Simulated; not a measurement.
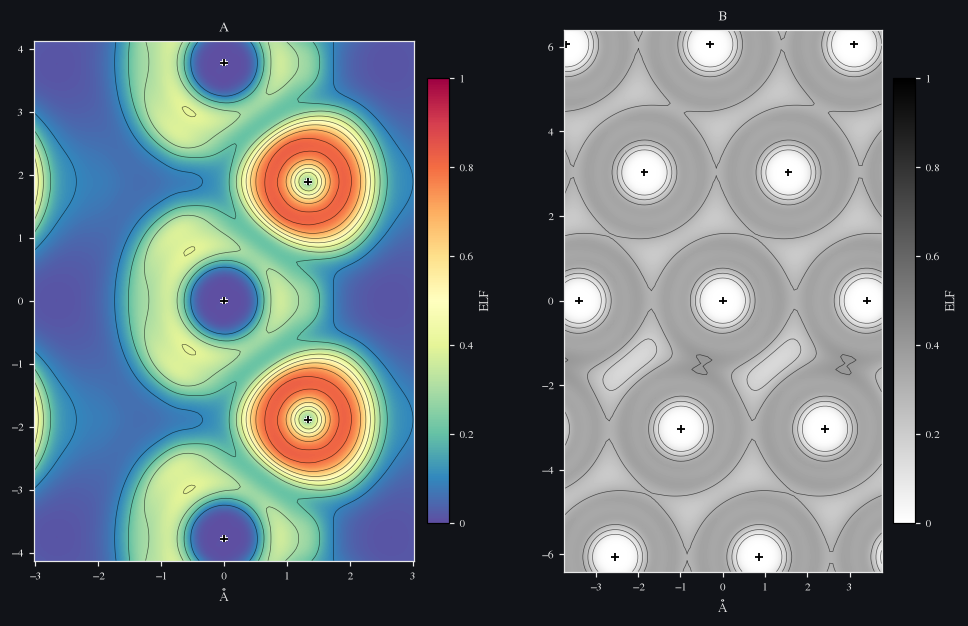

The ELF of 2 systems, each on a plane through atoms (crosses mark nuclei in the plane).

All numbers below come from DFT LDA, scalar-relativistic, plane waves, PAW.

System 1: SnO, the (110) plane of the conventional cell. Space group F-43m; a generated structure, not necessarily the stable one; changed on purpose from its base cell (volume × 1.000 of the coarse rest volume).

System 2: Sn, the (101) plane of the conventional cell. Space group P-1; a cell that goes back to a database of computed crystals (as listed there, or changed since), not necessarily the ambient phase; computed pressure about −5 GPa in this cell.

```xyz
4
Lattice="1.7265 -1.7755 2.3383 1.7265 1.7755 -2.3383 -1.4388 9.1737 6.6253" Properties=species:S:1:pos:R:3 pbc="T T T"
Sn    1.0071    8.1379    5.6510
Sn    1.0071    1.0357    0.9743
Sn    1.0071    4.5868    0.9743
Sn    1.0072    4.5868    5.6510
```

> Which map belongs to which system?

Panel A is system 1, SnO: the plane holds Sn and O. Sn–O (2.32 Å): the ELF is about 0.20 at the midpoint; no localised pair shows between them. Panel B is system 2, Sn: the plane holds Sn. Sn–Sn (3.19 Å): the ELF is about 0.40 at the midpoint.

Run times: of two timed runs behind this (LDA single point; inputs of 2 to 4 atoms), the shorter took 1.1 s of wall time and the longer 67 s, on 2 to 4 threads of Intel Xeon at 2.7 GHz. Launch command of the longer: `dft run input.yaml --threads 2 --pin off --max-ram 5120MiB --backend cpu --events-out ev --progress --plain --runs-dir out`. The hosts were shared, and the program was a development build.
